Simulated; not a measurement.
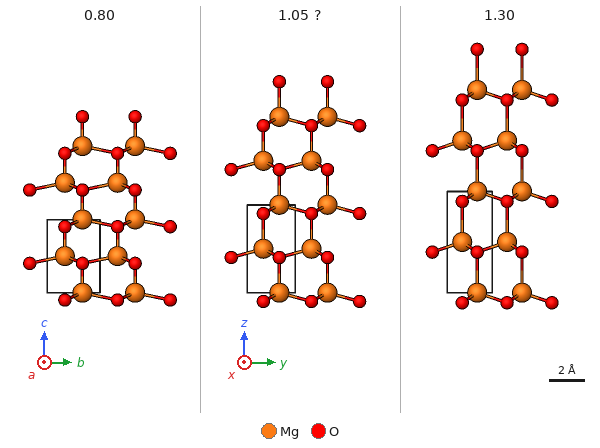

A scan of crystalline MgO (P6_3mc): the ratio of the cell's length along z to its lengths across, counted as 1 for the reference, is changed at fixed volume (a c/a path), with the atoms kept at their fractional coordinates. x, y and z are the Cartesian axes of the input. A ball-and-stick model of the cell of the calculation, repeated 2 × 2 × 2 with one cell outlined, seen along the a axis.

The calculation used DFT LDA, scalar-relativistic, plane waves, PAW. (plane-wave cutoff 420 eV; k-point mesh 9 × 9 × 6; occupations gaussian; smearing width 0.05 eV; no spin polarisation). Energies (free energies at the smearing named) are counted from the cell as listed in its source, which wasn't relaxed.

```json
{"axial ratio over its reference value": "0.80", "ΔE (meV/atom)": "262.0"}
{"axial ratio over its reference value": "0.85", "ΔE (meV/atom)": "133.1"}
{"axial ratio over its reference value": "0.92", "ΔE (meV/atom)": "34.1"}
{"axial ratio over its reference value": "0.96", "ΔE (meV/atom)": "8.5"}
{"axial ratio over its reference value": "1.00", "ΔE (meV/atom)": "0.0"}
{"axial ratio over its reference value": "1.05", "ΔE (meV/atom)": "?"}
{"axial ratio over its reference value": "1.10", "ΔE (meV/atom)": "36.4"}
{"axial ratio over its reference value": "1.20", "ΔE (meV/atom)": "133.6"}
{"axial ratio over its reference value": "1.30", "ΔE (meV/atom)": "274.9"}
```

Question: Fill in the missing row.

Answer: A straight line between the two neighbours gives 18.2 meV/atom. A cubic through the four nearest rows (0.96, 1.00, 1.10, 1.20) gives, with Lagrange weights, (−0.2790)(8.5) + (0.8437)(0.0) + (0.4821)(36.4) + (−0.0469)(133.6) = 8.9 meV/atom. The calculation gives 9.1 meV/atom, so the cubic is 0.2 meV/atom too low and the straight line 9.1 meV/atom too high, as the curve bends upwards here.

The whole profile:

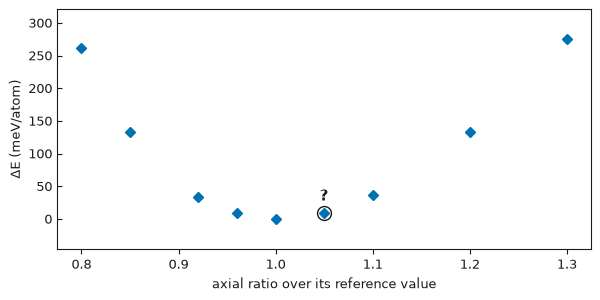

Cost: 9 of the runs behind this (LDA single point; inputs of 4 atoms) took 8.7 to 19 s of wall time each (median 11 s), on one thread (processor not recorded). Launch command: `dft run input.yaml --threads 1 --pin off --max-ram 1228MiB --backend cpu --events-out ev --progress --plain --runs-dir out`. The program was a development build.
